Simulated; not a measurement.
# Single-point calculation, with input and output: YVO3 (part 1 of 2)

System: YVO3 (20 atoms in the cell).
Method: DFT PBE, scalar-relativistic, plane waves, PAW, spin-polarised.

The structure derives from an entry of the Crystallography Open Database. Figures and captions count atoms from 1; the log counts them from 0 in places.

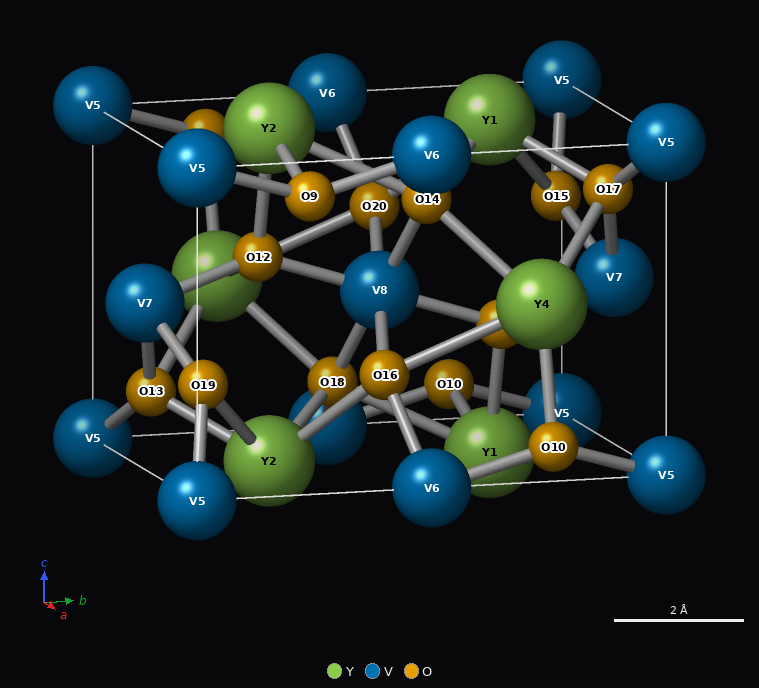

The structure as given in the input (ball-and-stick view of the cell of the calculation, seen slightly off an axis; atoms are numbered from 1 in the order of the input).

Input file
```yaml
crystal:
  lattice:
    - [5.627638015, 0.0, 0.0]
    - [0.0, 7.6386584449, 0.0]
    - [0.0, 0.0, 5.2723457511]
  atoms:
    - { symbol: "Y", position: [0.4313329241, 0.75, 0.980923118] }
    - { symbol: "Y", position: [0.5686670759, 0.25, 0.019076882] }
    - { symbol: "Y", position: [0.0686670759, 0.25, 0.480923118] }
    - { symbol: "Y", position: [0.9313329241, 0.75, 0.519076882] }
    - { symbol: V, position: [0.0, 0.0, 0.0], spin: 2.0 }
    - { symbol: V, position: [0.0, 0.5, 0.0], spin: -2.0 }
    - { symbol: V, position: [0.5, 0.0, 0.5], spin: 2.0 }
    - { symbol: V, position: [0.5, 0.5, 0.5], spin: -2.0 }
    - { symbol: O, position: [0.957589896, 0.25, 0.887593665] }
    - { symbol: O, position: [0.042410104, 0.75, 0.112406335] }
    - { symbol: O, position: [0.542410104, 0.75, 0.387593665] }
    - { symbol: O, position: [0.457589896, 0.25, 0.612406335] }
    - { symbol: O, position: [0.3030332639, 0.0566441289, 0.1929113191] }
    - { symbol: O, position: [0.6969667361, 0.5566441289, 0.8070886809] }
    - { symbol: O, position: [0.1969667361, 0.9433558711, 0.6929113191] }
    - { symbol: O, position: [0.8030332639, 0.4433558711, 0.3070886809] }
    - { symbol: O, position: [0.6969667361, 0.9433558711, 0.8070886809] }
    - { symbol: O, position: [0.3030332639, 0.4433558711, 0.1929113191] }
    - { symbol: O, position: [0.8030332639, 0.0566441289, 0.3070886809] }
    - { symbol: O, position: [0.1969667361, 0.5566441289, 0.6929113191] }
basis:
  ecutwfc: 420
  ecutrho_ratio: 4
kpoints:
  mp_grid: { grid: [6, 4, 6] }
hamiltonian:
  xc: pbe
scf:
  occupations: { method: gaussian, width: 0.05 }
  lower_state_search: "off"
output:
  forces: true
  stress: true
  eigenvalues: true
  populations: true
magnetization:
  spin_polarized: true
```

Run on 4 threads of Intel Xeon (Sapphire Rapids), 64 GiB of memory available, shared host.

Launch command:
```bash
dft run input.yaml --threads 4 --pin off --max-ram 10240MiB --backend cpu --events-out ev --progress --plain --runs-dir out
```

The program's output
```
Engine: dft, x86_64-unknown-linux-gnu
Pseudopotentials: kind: paw
Pseudopotential: Y, paw, valence charge 11, recommended cutoff 420 eV (normal), Y.paw
Pseudopotential: V, paw, valence charge 13, recommended cutoff 420 eV (normal), V.paw
Pseudopotential: O, paw, valence charge 6, recommended cutoff 420 eV (normal), O.paw
Functional definition: PBE
  parameter kappa = 0.804
  parameter beta = 0.06672455060314922
  exchange = pbe_x(kappa = kappa, mu = beta*pi^2/3)
  correlation = pbe_c(beta = beta)
Crystal: 20 atoms, lattice volume = 226.646 Å³
Basis set: ecut = 420 eV, 4435 PW (Γ), exchange–correlation on 80×108×72 points (8 copies of the dense FFT grid, shifted against one another)
Bands: 108, of which v1, the nominal top of the filled ones, is band 84 counted from 1 (83 counted from 0)
Symmetry: 4 space group operations
Space group: P21/c (ITA 14), of the structure as read, at distance tolerance 6.1e-5 Å
Magnetic group: BNS 62.446 (UNI 544), of the structure as read, at distance tolerance 6.1e-5 Å
k-points: 56 of 144
Non-local potential: Y, projectors of the file, l = 0: 3, l = 1: 2, l = 2: 2, l = 3: 1
Non-local potential: V, projectors of the file, l = 0: 3, l = 1: 2, l = 2: 3, l = 3: 1
Non-local potential: O, projectors of the file, l = 0: 2, l = 1: 2, l = 2: 1
PAW form: soft (Blöchl's): semilocal exchange-correlation on the pseudo side does not see the compensation charge
PAW one-centre angular grid: Y, 590 points (default); XC on 64 Gauss nodes
PAW one-centre angular grid: V, 590 points (default); XC on 64 Gauss nodes
PAW one-centre angular grid: O, 110 points (default); XC on 64 Gauss nodes
Initial density: superposition of atomic densities (chi_scale 0.1, normalization cell, long waves kept (reshape's long-wave potential 0.00 eV rms))
Starting moments: Σ|m| = 8 μB on 4 of 20 sites
Starting magnetic order: altermagnet, d-wave, planar spin-momentum locking; spin-degenerate planes through Γ normal to [0 1 0], [1 0 0] of the run's lattice
Initial wavefunctions: pseudopotential atomic-orbital guess
Functional: x = pbe(κ = 0.804, μ = 0.2195149727645171), c = pbe(β = 0.06672455060314922)
SCF iter   1: F=—  HF=-33882.579401 eV  |F-HF|=—  |Δ(HF+E_count)|=         —  Δρ=3.93e-2 (↑3.93e-2 ↓3.93e-2)  dr2=1.12e1  dr2_m=5.11e-1  M=0.000 μB ∫|m|=7.985 μB  β_m=0.30  ethr=3.10e-3  ⟨swp⟩=4.5  Hψ=38187  notcnv=0  defer=360
preconditioner: auto → Kerker (q_TF=auto, 2.595 Å⁻¹)  [metal: Δε(μ)=0.002 eV  Ē_g=12.872 eV  σ=0.050 eV  W_gap=0.03  n_scr=62 (ndim 8)  ℏωp=27.9 eV  f_vac=0.000  D(μ)=15.60/eV (n_scr^D=158)]
spin=Collinear: Kerker preconditioning applied to the charge; magnetization (m = ρ↑ − ρ↓) channel mixes plain (no charge-response kernel on spin).
SCF iter   2: F=—  HF=-33881.824404 eV  |F-HF|=—  |Δ(HF+E_count)|=   7.55e-1  Δρ=2.30e-2 (↑2.30e-2 ↓2.30e-2)  dr2=3.03e0  dr2_m=3.68e-1  M=-0.000 μB ∫|m|=7.857 μB  β_m=0.30  ethr=3.10e-3  ⟨swp⟩=2.0  Hψ=15540  notcnv=0  defer=1596
SCF iter   3: F=—  HF=-33881.939425 eV  |F-HF|=—  |Δ(HF+E_count)|=   1.15e-1  Δρ=1.59e-2 (↑1.59e-2 ↓1.59e-2)  dr2=1.27e0  dr2_m=2.31e-1  M=0.000 μB ∫|m|=7.817 μB  β_m=0.30  ethr=1.81e-3  ⟨swp⟩=2.0  Hψ=14982  notcnv=0  defer=1602
SCF iter   4: F=—  HF=-33882.034544 eV  |F-HF|=—  |Δ(HF+E_count)|=   9.51e-2  Δρ=9.37e-3 (↑9.37e-3 ↓9.34e-3)  dr2=1.34e-1  dr2_m=1.38e-1  M=-0.002 μB ∫|m|=7.787 μB  β_m=0.30  ethr=7.58e-4  ⟨swp⟩=2.0  Hψ=20540  notcnv=0  defer=1602
SCF iter   5: F=—  HF=-33882.155068 eV  |F-HF|=—  |Δ(HF+E_count)|=   1.21e-1  Δρ=6.23e-3 (↑6.06e-3 ↓6.23e-3)  dr2=3.29e-2  dr2_m=6.84e-2  M=0.018 μB ∫|m|=7.818 μB  β_m=1.00  ethr=7.97e-5  ⟨swp⟩=2.0  Hψ=19742  notcnv=0  defer=1602
SCF iter   6: F=—  HF=-33882.261009 eV  |F-HF|=—  |Δ(HF+E_count)|=   1.06e-1  Δρ=2.17e-3 (↑2.07e-3 ↓2.17e-3)  dr2=2.68e-2  dr2_m=3.22e-3  M=-0.085 μB ∫|m|=7.874 μB  β_m=0.30  ethr=1.96e-5  ⟨swp⟩=2.0  Hψ=24125  notcnv=0  defer=1649
SCF iter   7: F=—  HF=-33882.272162 eV  |F-HF|=—  |Δ(HF+E_count)|=   1.12e-2  Δρ=2.10e-3 (↑2.10e-3 ↓2.01e-3)  dr2=2.95e-2  dr2_m=3.18e-3  M=0.100 μB ∫|m|=7.867 μB  β_m=0.30  ethr=1.60e-5  ⟨swp⟩=1.9  Hψ=11329  notcnv=0  defer=1649
Mixer restart at iter 7: flushing history
spin-set hold released at iteration 7 (site moments contracting): the magnetisation degrees of freedom join the quasi-Newton model from the next iteration; the mixer history was flushed
SCF iter   8: F=—  HF=-33882.280691 eV  |F-HF|=—  |Δ(HF+E_count)|=   8.53e-3  Δρ=4.14e-3 (↑4.14e-3 ↓4.10e-3)  dr2=1.57e-1  dr2_m=1.62e-2  M=-0.276 μB ∫|m|=7.865 μB  β_m=0.18  ethr=1.60e-5  ⟨swp⟩=2.0  Hψ=13388  notcnv=0  defer=1649  recentre
SCF iter   9: F=—  HF=-33882.278414 eV  |F-HF|=—  |Δ(HF+E_count)|=   2.28e-3  Δρ=2.90e-3 (↑2.89e-3 ↓2.90e-3)  dr2=7.35e-2  dr2_m=7.77e-3  M=0.183 μB ∫|m|=7.864 μB  β_m=0.03  ethr=1.60e-5  ⟨swp⟩=2.0  Hψ=14297  notcnv=0  defer=1649
SCF iter  10: F=—  HF=-33882.278814 eV  |F-HF|=—  |Δ(HF+E_count)|=   3.99e-4  Δρ=1.02e-3 (↑1.02e-3 ↓1.02e-3)  dr2=5.15e-3  dr2_m=5.90e-4  M=-0.000 μB ∫|m|=7.861 μB  β_m=0.14  ethr=1.60e-5  ⟨swp⟩=1.0  Hψ=10450  notcnv=0  defer=1649
SCF iter  11: F=—  HF=-33882.284088 eV  |F-HF|=—  |Δ(HF+E_count)|=   5.27e-3  Δρ=6.08e-4 (↑6.08e-4 ↓5.97e-4)  dr2=2.41e-3  dr2_m=2.60e-4  M=-0.003 μB ∫|m|=7.854 μB  β_m=0.63  ethr=3.07e-6  ⟨swp⟩=2.0  Hψ=17382  notcnv=0  defer=1649
SCF iter  12: F=—  HF=-33882.286028 eV  |F-HF|=—  |Δ(HF+E_count)|=   1.94e-3  Δρ=2.59e-4 (↑2.48e-4 ↓2.59e-4)  dr2=7.18e-4  dr2_m=3.46e-5  M=0.003 μB ∫|m|=7.848 μB  β_m=0.77  ethr=1.43e-6  ⟨swp⟩=2.0  Hψ=19516  notcnv=0  defer=1649
SCF iter  13: F=—  HF=-33882.286195 eV  |F-HF|=—  |Δ(HF+E_count)|=   1.67e-4  Δρ=1.41e-4 (↑1.41e-4 ↓1.31e-4)  dr2=2.38e-4  dr2_m=4.72e-6  M=-0.001 μB ∫|m|=7.845 μB  β_m=0.87  ethr=4.28e-7  ⟨swp⟩=2.0  Hψ=14845  notcnv=0  defer=1649
SCF iter  14: F=—  HF=-33882.286236 eV  |F-HF|=—  |Δ(HF+E_count)|=   4.16e-5  Δρ=8.90e-5 (↑8.31e-5 ↓8.90e-5)  dr2=5.00e-5  dr2_m=1.78e-6  M=-0.001 μB ∫|m|=7.844 μB  β_m=0.80  ethr=1.42e-7  ⟨swp⟩=2.2  Hψ=17316  notcnv=0  defer=1649
SCF iter  15: F=—  HF=-33882.286374 eV  |F-HF|=—  |Δ(HF+E_count)|=   1.37e-4  Δρ=3.19e-5 (↑3.07e-5 ↓3.19e-5)  dr2=8.27e-6  dr2_m=5.32e-7  M=-0.001 μB ∫|m|=7.844 μB  β_m=0.86  ethr=2.97e-8  ⟨swp⟩=2.1  Hψ=17783  notcnv=0  defer=1649
SCF iter  16: F=—  HF=-33882.286374 eV  |F-HF|=—  |Δ(HF+E_count)|=   1.63e-7  Δρ=2.29e-5 (↑2.29e-5 ↓1.86e-5)  dr2=3.19e-6  dr2_m=1.42e-7  M=0.000 μB ∫|m|=7.845 μB  β_m=0.81  ethr=4.92e-9  ⟨swp⟩=2.0  Hψ=16308  notcnv=0  defer=1649
SCF iter  17: F=—  HF=-33882.286374 eV  |F-HF|=—  |Δ(HF+E_count)|=   3.29e-7  Δρ=8.71e-6 (↑8.40e-6 ↓8.71e-6)  dr2=3.27e-7  dr2_m=5.04e-8  M=0.000 μB ∫|m|=7.845 μB  β_m=0.87  ethr=1.90e-9  ⟨swp⟩=2.0  Hψ=15046  notcnv=0  defer=1649
SCF iter  18: F=—  HF=-33882.286374 eV  |F-HF|=—  |Δ(HF+E_count)|=   2.49e-7  Δρ=3.51e-5 (↑3.21e-5 ↓3.51e-5)  dr2=1.07e-5  dr2_m=1.12e-6  M=-0.002 μB ∫|m|=7.845 μB  β_m=0.57  ethr=1.94e-10  ⟨swp⟩=2.0  Hψ=19444  notcnv=0  defer=1649  recentre
SCF iter  19: F=—  HF=-33882.286374 eV  |F-HF|=—  |Δ(HF+E_count)|=   2.02e-7  Δρ=6.97e-6 (↑6.97e-6 ↓6.70e-6)  dr2=3.20e-7  dr2_m=4.65e-8  M=0.000 μB ∫|m|=7.845 μB  β_m=0.78  ethr=1.94e-10  ⟨swp⟩=2.0  Hψ=18691  notcnv=0  defer=1649
SCF iter  20: F=-33882.286374 eV  HF=-33882.286374 eV  |F-HF|=1.92e-9  |Δ(HF+E_count)|=   2.85e-8  Δρ=1.51e-6 (↑1.51e-6 ↓1.31e-6)  dr2=8.23e-9  dr2_m=1.41e-9  M=-0.000 μB ∫|m|=7.845 μB  ethr=5.95e-11  ⟨swp⟩=9.0  Hψ=49200  notcnv=0
SCF 1 converged in 20 iterations: F = -33882.286374 eV  dr2 = 8.23e-9
  greatest PAW one-centre occupation: 1.000 electrons in one spin orbital (limit 2), on the V atom at site 7 (counted from 0), in its partial waves of l = 0
```

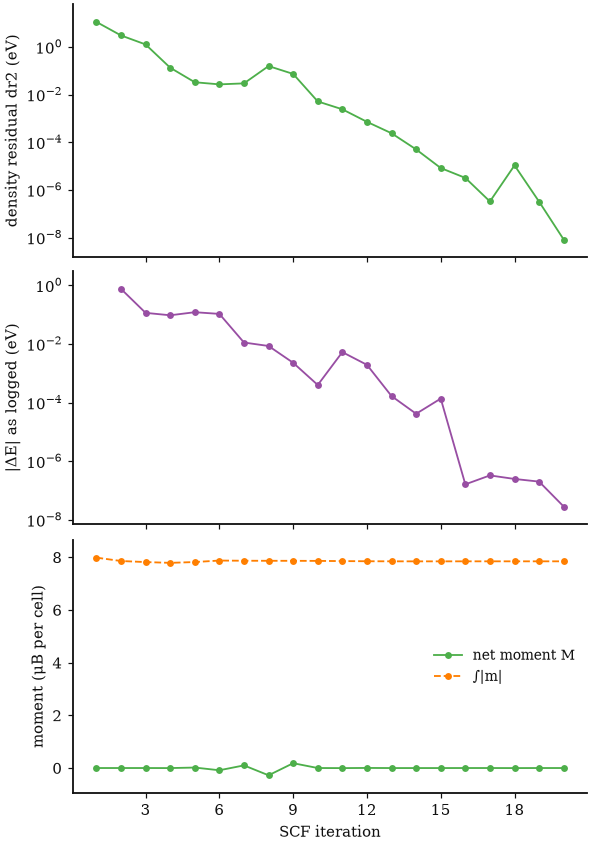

Convergence of the self-consistent field: density residual dr2, size of the energy change and magnetic moment against the SCF iteration. The residual falls unevenly and jumps up by a factor of two or more 2 times on the way down. The net moment starts and ends at 0.0 μB per cell.

```
SCF converged after 20 iterations
Magnetization: -0.0000 μB (84.0000 up, 84.0000 down)
Absolute magnetization: 7.8588 μB (∫|ρ↑−ρ↓|, with the PAW one-centre terms)
Spin contamination: 3.7226 ħ² per cell (⟨S²⟩ above its minimum at these occupations)
Per-site moments (μB) at R_I (Å): [(-4.7063369195004724e-8, 0.9212659666792478), (-4.706336918213836e-8, 0.9212659666792478), (-4.706336914769566e-8, 0.921265966679248), (-4.706336914516074e-8, 0.9212659666792478), (1.4229451946129514, 0.8288383612697239), (-1.4229499751565051, 0.8288383612697237), (1.4229451946129517, 0.8288383612697239), (-1.4229499751565053, 0.8288383612697239), (-6.386197012687477e-8, 0.8306535199603388), (-6.386197005446561e-8, 0.8306535199603388), (-6.386197012948946e-8, 0.8306535199603388), (-6.386197010973609e-8, 0.8306535199603388), (-0.002604670236126714, 0.8288383612697239), (0.0026043737196197276, 0.8288383612697239), (-0.002604670236126676, 0.8288383612697239), (0.002604373719619879, 0.8288383612697241), (-0.002604670236126552, 0.8288383612697239), (0.002604373719619882, 0.8288383612697239), (-0.0026046702361266928, 0.8288383612697241), (0.0026043737196199883, 0.8288383612697237)]
Free energy (F): -33882.286374 eV
Harris-Foulkes:  -33882.286374 eV  (|F-HF|=1.92e-9)
Internal energy: -33882.265819 eV  (E = F + TS)
E sigma→0 (E₀):  -33882.276096 eV
Entropy (-TS):   -0.020554 eV (-1.028 meV/atom)
Fermi energy:    13.394314 eV
--- Per-component energies (eV) ---
  E_band       = -920.994591
  E_kinetic    = 4675.502212
  E_local      = -9896.430541  (includes V_loc(G=0)·N_el)
  E_nonlocal   = 592.670590
  E_hartree    = 3868.846874
  E_xc         = -2109.702299
  E_vxc        = -2599.896084  (∫ρ·V_xc dr)
  E_paw        = -17649.834187  (= ΣΔE_a)
  E_vpaw       = -1430.570583  (= ΣTr[D̂ρ^β])
  E_aug_tail   = 0.030575  (compensation charges beyond the density's cutoff)
  E_ewald      = -13363.349043
  E_smearing   = -0.020554  (= −TS)
  E_closure    = 0.000000  (closes the sum)
  Σ components = -33882.286374   (vs F -33882.286374, Δ=0.00e0)
```

The PBE single point behind this (20 atoms in its input) took 67 s of wall time on 4 threads of Intel Xeon Platinum 8488C (Sapphire Rapids). The machine was shared, so the time is rough. The program was a development build.
